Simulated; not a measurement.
The coordinates of a crystal:

```
CELL_PARAMETERS angstrom
3.30466 0.00000 0.00000
0.00000 3.30466 0.00000
0.00000 0.00000 3.43685
ATOMIC_POSITIONS crystal
Ta 0.00000 0.00000 0.00000
Ta 0.50000 0.50000 0.50000
```

**What would you see if this were drawn?**

The element is tantalum. Space group: I4/mmm (No. 139). Lattice: body-centred tetragonal. The cell holds two atoms. Counting contacts within bonding distance, the coordination numbers are Ta 8. Some metal-metal contacts may not be counted.

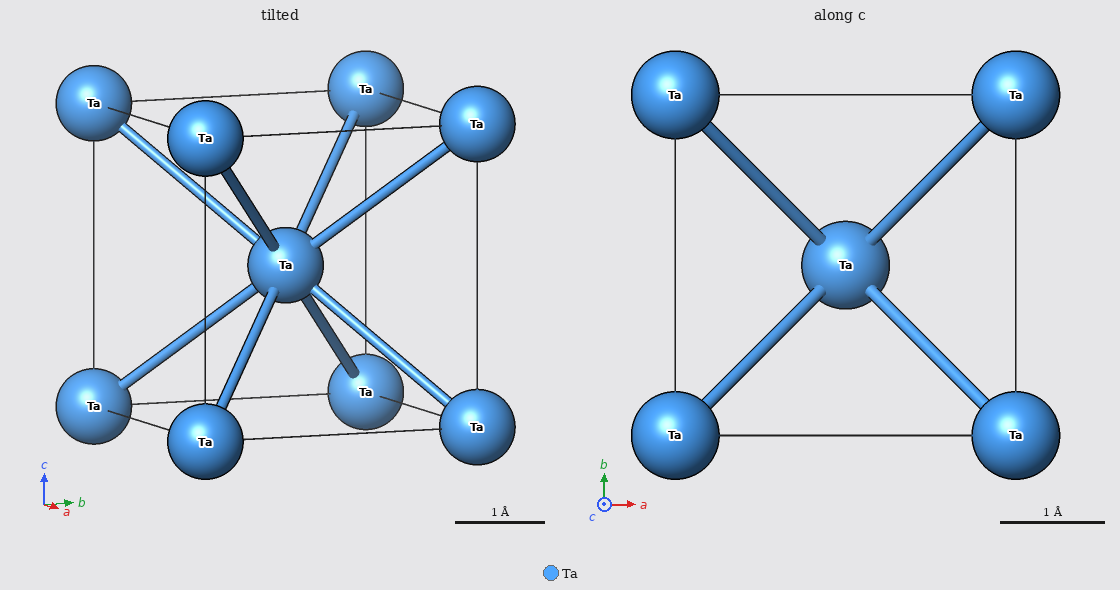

Drawn in the ball-and-stick manner and seen slightly off an axis and along the c axis. The conventional unit cell is outlined; an atom on or near a face, edge or corner is repeated at each equivalent position. Colours: tantalum blue.

The structure was taken from a structure listed in the Materials Project. Later steps of the study changed the cell or its atoms. An electronic-structure calculation with the program was run on it.

At this level of theory the run's own cell isn't at rest (stretched, at -7 GPa), so its distances can differ from those at equilibrium, the more so the softer the solid.

Timing: the r2SCAN single point behind this (2 atoms in its input) took 73 s on one thread of AMD EPYC (Zen 3), with a peak memory of 0.6 GiB. Command: `dft run input.yaml --threads 1 --pin off --max-ram 2560MiB --backend cpu --events-out ev --progress --plain --runs-dir out`. The host was shared, and the program was a development build.
